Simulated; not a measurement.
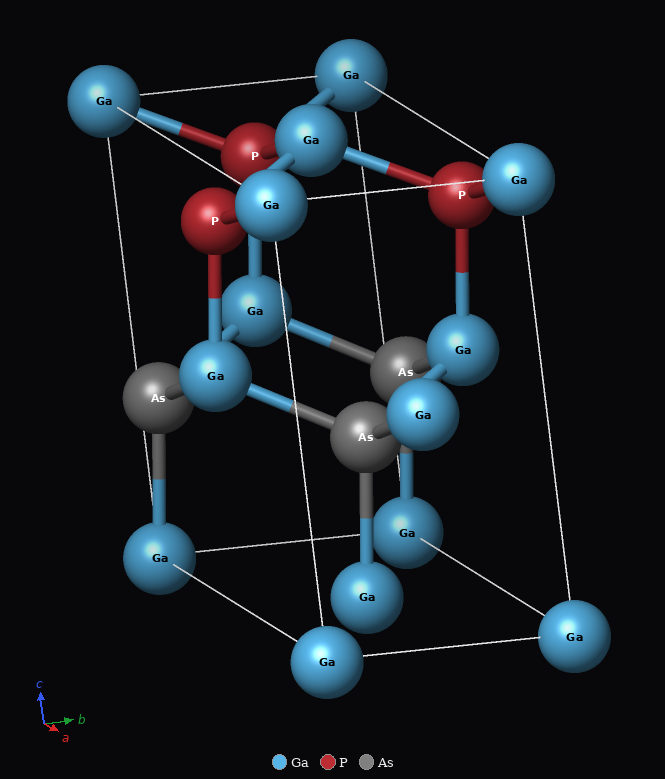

We look at a ball-and-stick model of the crystal slightly off an axis. The lines enclose the conventional unit cell; boundary atoms appear with their images.

Cell constants: a = 6.48 Å, b = 3.93 Å, c = 6.77 Å, α = 90.00°, β = 108.59°, γ = 90.00°.

Question: What ratio of elements does the structure have?

Answer: Ga₂AsP. The cell holds 4 Ga, 2 As, 2 P, counting shared atoms by their share.

Question: Identify the Bravais lattice.

Answer: Base-centred monoclinic.

Question: State the space group and its number.

Answer: Cm (No. 8), with Ga on 2a, Ga on 2a, P on 2a and As on 2a.

Question: What is As bonded to?

Answer: Four Ga in a tetrahedral arrangement at about 2.4 Å.

Question: What are the neighbours of P?

Answer: Four Ga in a tetrahedral arrangement at about 2.3 Å.

Question: Does the bonding give isolated units, chains, sheets or a framework?

Answer: The bonds build a three-dimensional framework.

The initial geometry was a structure listed in the Materials Project. The cell was then strained or its atoms displaced on purpose. It was run through an electronic-structure code as a DFT input.

At this level of theory the cell isn't at rest (compressed, at 5 GPa), so its distances can differ from those at equilibrium, the more so the softer the solid.

The HSE06 single point behind this (4 atoms in its input) took 1.7 min (wall time) on 4 threads of AMD EPYC 9R45 (Zen 5), with a peak memory of 2.8 GiB. The command was `dft run input.yaml --threads 4 --pin off --max-ram 4608MiB --backend cpu --events-out ev --progress --plain --runs-dir out`. The host was shared, and the program was a development build.
